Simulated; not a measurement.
## Run report: C41O, single-point calculation (part 2 of 2)

Continued. System: C41O (slab, 42 atoms in the cell). Method: DFT PBE+D3(BJ), scalar-relativistic, plane waves, PAW, PAW set soft_1, no spin polarisation; cutoff 420 eV, 4×4×1 k-mesh, Gaussian smearing of 0.05 eV. The structure derives from an entry of the Crystallography Open Database.

### Output, continued
```
--- Forces (eV/Å), atoms counted from 1 ---
  atom   1  C     -2.58775322     6.09323267     1.14124654
  atom   2  C     -2.58589614     6.09239152     1.14163259
  atom   3  C     -2.58557823     6.09275057     1.14140020
  atom   4  C     -2.58743050     6.09216874     1.14151582
  atom   5  C      2.58767424    -6.09334470     1.14129670
  atom   6  C      2.58572627    -6.09241693     1.14166219
  atom   7  C      2.58568838    -6.09286996     1.14152346
  atom   8  C      2.58747215    -6.09200032     1.14138892
  atom   9  C     -0.16130808     0.37831822    -1.15224435
  atom  10  C     -0.16106775     0.37886289    -1.15337792
  atom  11  C     -0.16117747     0.37885596    -1.15264448
  atom  12  C     -0.16182118     0.37798446    -1.15290886
  atom  13  C      0.16187277    -0.37730875    -1.15245369
  atom  14  C      0.16130588    -0.37882828    -1.15314708
  atom  15  C      0.16067905    -0.37856765    -1.15290353
  atom  16  C      0.16164757    -0.37864938    -1.15263460
  atom  17  C     -0.00222837    -0.00666718     0.00997633
  atom  18  C     -0.00342234    -0.00488286     0.01253147
  atom  19  C     -0.00292006    -0.00620769     0.01199250
  atom  20  C     -0.00373298    -0.00486230     0.01211076
  atom  21  C      0.00420368     0.00491326     0.01059067
  atom  22  C      0.00327516     0.00506640     0.01262237
  atom  23  C      0.00330234     0.00469228     0.01231730
  atom  24  C      0.00263549     0.00644376     0.01169636
  atom  25  C      0.00727542     0.00309350    -0.00162900
  atom  26  C      0.00420494     0.00440223    -0.01226798
  atom  27  C      0.00320162     0.00577769    -0.00555510
  atom  28  C      0.00735749     0.00172255    -0.01179902
  atom  29  C     -0.00960074     0.00209678    -0.00901776
  atom  30  C     -0.00477822    -0.00555822    -0.01081947
  atom  31  C     -0.00502356    -0.00161594    -0.01194908
  atom  32  C     -0.00565307    -0.00665759    -0.00426424
  atom  33  C      0.00891661    -0.00490436     0.01773364
  atom  34  C      0.00864647    -0.00929143     0.01197079
  atom  35  C      0.00587885    -0.00736446     0.01856405
  atom  36  C      0.00770683    -0.00286832     0.00667431
  atom  37  C     -0.00916196    -0.00152515     0.00239863
  atom  38  C     -0.00790967     0.00897463     0.01349713
  atom  39  C     -0.00641311     0.00524107     0.00826284
  atom  40  C     -0.00983498     0.00503044     0.01943282
  atom  41  O      0.00456970     0.00522441     1.53090826
  atom  42  C     -0.00052592    -0.00086759    -1.56492483
  max |Σ_I F_I| component: 4.06e-4 eV/Å
--- Band table (eV; the first three rows and the last of 10) ---
  k-point 0: bands = ["-26.0657", "-21.3231", "-21.0432", "-19.9483", "-19.8235", "-19.6932", "-19.5643", "-19.4731", "-19.2162", "-18.2198", "-18.1029", "-17.8188", "-17.6981", "-16.7591", "-16.5640", "-16.0099", "-15.9739", "-15.9065", "-15.8593", "-15.3303", "-15.3049", "-14.4173", "-14.3964", "-14.2670", "-14.1752", "-13.9048", "-13.8182", "-12.6016", "-12.5417", "-11.3520", "-11.3308", "-11.2736", "-11.2691", "-11.1815", "-11.1096", "-11.1011", "-10.5927", "-10.5656", "-10.1636", "-10.1423", "-10.0501", "-9.6846", "-9.6300", "-8.9224", "-8.9215", "-8.7352", "-8.7005", "-8.6989", "-8.6891", "-8.6508", "-8.6039", "-8.1926", "-8.1450", "-7.9612", "-7.8394", "-7.8124", "-7.8041", "-7.7769", "-7.7195", "-7.3884", "-7.3026", "-7.1058", "-6.9789", "-6.4290", "-6.2850", "-6.1195", "-6.1075", "-5.4838", "-5.3378", "-5.3356", "-4.8251", "-4.7360", "-4.6595", "-4.6169", "-4.3463", "-4.0627", "-3.9727", "-3.9266", "-3.8783", "-3.6635", "-3.4894", "-3.4202", "-3.3585", "-2.7610", "-2.5852", "-2.5168", "-1.9765", "-1.9140", "-1.8242", "-1.6176", "-1.4700", "-1.3251", "-1.3070", "-0.8509", "-0.6641", "-0.4998", "-0.3499", "0.0684", "0.7603", "0.7722", "0.8002", "1.2825", "1.4075", "1.8446", "1.9229", "2.3929", "2.4941", "2.9482", "3.0182", "3.2190", "3.5588", "4.0046", "4.1414", "4.2037", "4.4120", "4.6389", "4.6560", "4.7005", "4.8674", "4.9605", "5.1726", "5.2544", "5.3943", "5.4968", "5.6008", "5.6118", "5.7067"]
  k-point 1: bands = ["-26.0657", "-21.2280", "-20.9593", "-20.4789", "-20.2929", "-19.3838", "-19.1378", "-19.0315", "-18.9570", "-18.6168", "-18.4572", "-17.2534", "-17.1854", "-16.9843", "-16.9712", "-16.5743", "-16.4237", "-16.0864", "-15.9515", "-15.3357", "-15.3349", "-14.2974", "-14.2156", "-13.6437", "-13.5833", "-13.4762", "-13.4707", "-12.7740", "-12.7129", "-12.1113", "-12.0790", "-11.2511", "-11.1860", "-11.1760", "-11.0169", "-10.9829", "-10.4232", "-10.3952", "-10.3626", "-10.3422", "-9.9110", "-9.3267", "-9.2949", "-9.2300", "-9.2279", "-9.1316", "-9.1245", "-8.8208", "-8.6990", "-8.6979", "-8.3602", "-8.3020", "-8.1263", "-8.0171", "-7.7317", "-7.7082", "-7.5673", "-7.5654", "-7.5546", "-7.3511", "-7.3078", "-7.0471", "-6.7310", "-6.3719", "-6.3534", "-6.1098", "-5.8636", "-5.3124", "-5.2683", "-4.8545", "-4.8094", "-4.7375", "-4.7184", "-4.6168", "-4.5721", "-4.4260", "-4.1418", "-3.9949", "-3.9261", "-3.8625", "-3.6560", "-3.6171", "-3.4947", "-3.0443", "-2.8984", "-2.4797", "-2.3887", "-1.6098", "-1.6046", "-1.4950", "-1.4583", "-0.8761", "-0.8380", "-0.6753", "-0.5695", "-0.2229", "0.0899", "0.3030", "0.7510", "0.7730", "0.8293", "0.8336", "1.2270", "1.3233", "1.6463", "2.5539", "2.6690", "2.9095", "3.1392", "3.2352", "3.3716", "3.4765", "3.7034", "3.7321", "4.3608", "4.5529", "4.6391", "4.7115", "4.8847", "4.9096", "5.1156", "5.1290", "5.1897", "5.4180", "5.5734", "5.6626", "5.7139"]
  k-point 2: bands = ["-26.0657", "-20.9447", "-20.9438", "-20.7085", "-20.7076", "-19.1241", "-19.1230", "-18.9115", "-18.9104", "-17.9943", "-17.9941", "-17.9873", "-17.9870", "-16.6167", "-16.6153", "-16.5274", "-16.5261", "-16.0973", "-16.0971", "-15.9975", "-15.9975", "-13.3491", "-13.3481", "-13.3407", "-13.3394", "-12.9164", "-12.9157", "-12.8908", "-12.8899", "-12.5000", "-12.4999", "-12.4375", "-12.4374", "-11.1836", "-10.3095", "-10.3090", "-10.2716", "-10.2710", "-9.9968", "-9.9954", "-9.9813", "-9.9796", "-9.4982", "-9.4973", "-9.3558", "-9.3555", "-9.3507", "-9.3501", "-8.6991", "-8.6982", "-7.9224", "-7.9216", "-7.8596", "-7.8589", "-7.8339", "-7.8331", "-7.6364", "-7.6351", "-7.3655", "-7.3654", "-7.3646", "-7.3645", "-6.2000", "-6.1988", "-6.1094", "-5.4773", "-5.4770", "-5.4731", "-5.4730", "-5.0993", "-5.0973", "-4.8445", "-4.8341", "-4.6015", "-4.5974", "-4.2023", "-4.2008", "-4.0270", "-4.0270", "-3.8792", "-3.8787", "-3.5862", "-3.5859", "-3.5791", "-3.5790", "-1.9799", "-1.9793", "-1.9549", "-1.9533", "-1.0998", "-1.0938", "-1.0745", "-1.0724", "-0.0594", "-0.0575", "0.2718", "0.2724", "0.7461", "0.7728", "0.8963", "0.8975", "0.9177", "0.9189", "1.2776", "1.2783", "1.5554", "1.5567", "2.9675", "3.0365", "3.6725", "3.7053", "3.7700", "3.9156", "4.1267", "4.1584", "4.1746", "4.1830", "4.2158", "4.2268", "4.8103", "4.8719", "4.8931", "5.1020", "5.5978", "5.7156", "5.8216", "5.9039"]
  k-point 9: bands = ["-26.0657", "-20.8965", "-20.8955", "-20.7610", "-20.7599", "-19.0779", "-19.0766", "-18.9619", "-18.9605", "-18.0935", "-18.0933", "-17.8828", "-17.8826", "-16.6065", "-16.6050", "-16.5476", "-16.5457", "-16.0676", "-16.0675", "-16.0166", "-16.0162", "-13.3599", "-13.3585", "-13.3319", "-13.3304", "-12.9416", "-12.9406", "-12.8616", "-12.8607", "-12.4916", "-12.4915", "-12.4440", "-12.4438", "-11.1836", "-10.3074", "-10.3067", "-10.2792", "-10.2788", "-9.9896", "-9.9885", "-9.9882", "-9.9855", "-9.3658", "-9.3652", "-9.3383", "-9.3378", "-9.2001", "-9.1990", "-8.6996", "-8.6981", "-8.3051", "-8.3042", "-7.8464", "-7.8459", "-7.8452", "-7.8438", "-7.3710", "-7.3709", "-7.3639", "-7.3634", "-7.3469", "-7.3459", "-6.5720", "-6.5705", "-6.1520", "-6.1515", "-6.1085", "-4.8727", "-4.8713", "-4.8564", "-4.8479", "-4.6726", "-4.6703", "-4.6516", "-4.6510", "-4.5693", "-4.5659", "-4.1400", "-4.1399", "-3.7644", "-3.7640", "-3.6682", "-3.6680", "-3.3174", "-3.3172", "-2.0822", "-2.0805", "-1.8617", "-1.8610", "-1.1977", "-1.1905", "-0.9912", "-0.9892", "-0.0722", "-0.0710", "0.3695", "0.3699", "0.6583", "0.6605", "0.7413", "0.7603", "0.9541", "0.9545", "1.5621", "1.5627", "1.6599", "1.6602", "3.1728", "3.3440", "3.7450", "3.7461", "4.0183", "4.1112", "4.1675", "4.3532", "4.3675", "4.4147", "4.6199", "4.6325", "4.7324", "4.7421", "5.0864", "5.1301", "5.1931", "5.1968", "5.3809", "5.3820"]
```

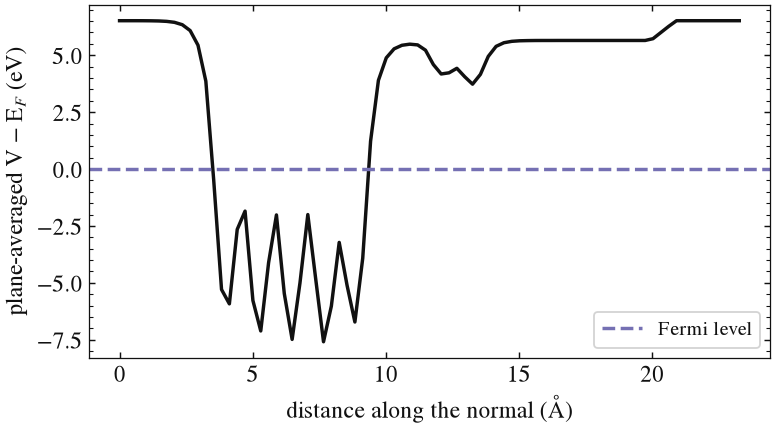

Fig. 1: Plane average of the electrostatic potential energy of an electron across the cell, from the Fermi level. The vacuum level lies 5.65 eV above the Fermi level on the upper side and 6.52 eV on the lower.

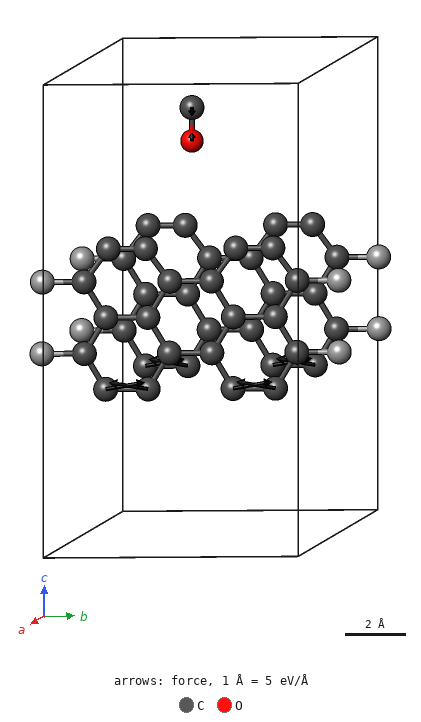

Fig. 2: Forces on the atoms as black arrows (ball-and-stick view of the cell of the calculation, with the vacuum cut short, seen slightly off an axis; neighbours outside the cell are drawn fainter); the smallest are left out. The largest act on C1, C2, C3, C4, C5, C6 and 2 more (6.72 eV/Å). Atoms are counted from 1 in the order of the input and aren't labelled in the picture. The geometry is not a stationary point of this energy.

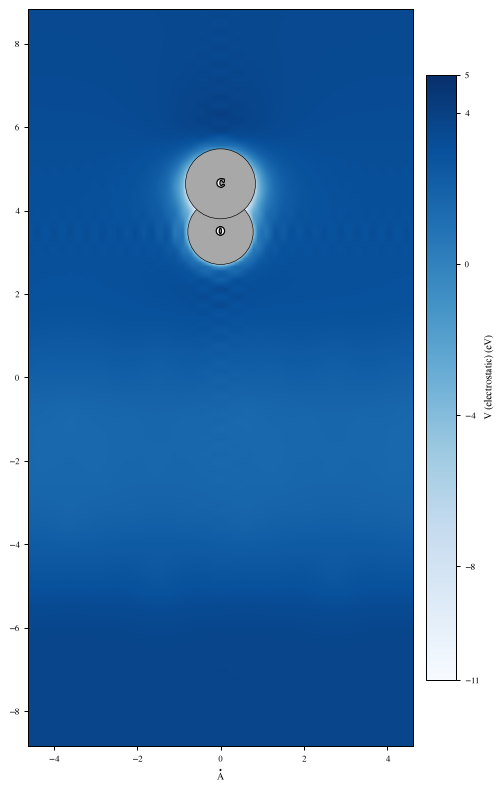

Fig. 3: Electrostatic potential energy of an electron on the (100) plane of the calculation cell, a cut from vacuum to vacuum. Grey discs, where drawn, cover atomic cores. In a PAW calculation such maps are meaningful between the atoms, not at the nuclei.

A run of the PBE+D3(BJ) single point behind this (42 atoms in its input) needed 62 s (wall time) on 4 threads of Intel Xeon Platinum 8259CL (Skylake/Cascade Lake), with a peak memory of 3.8 GiB. The command was `dft run input.yaml --threads 4 --pin off --max-ram 12288MiB --backend cpu --events-out ev --progress --plain --runs-dir out`. The host was shared with other jobs. The program was a development build.
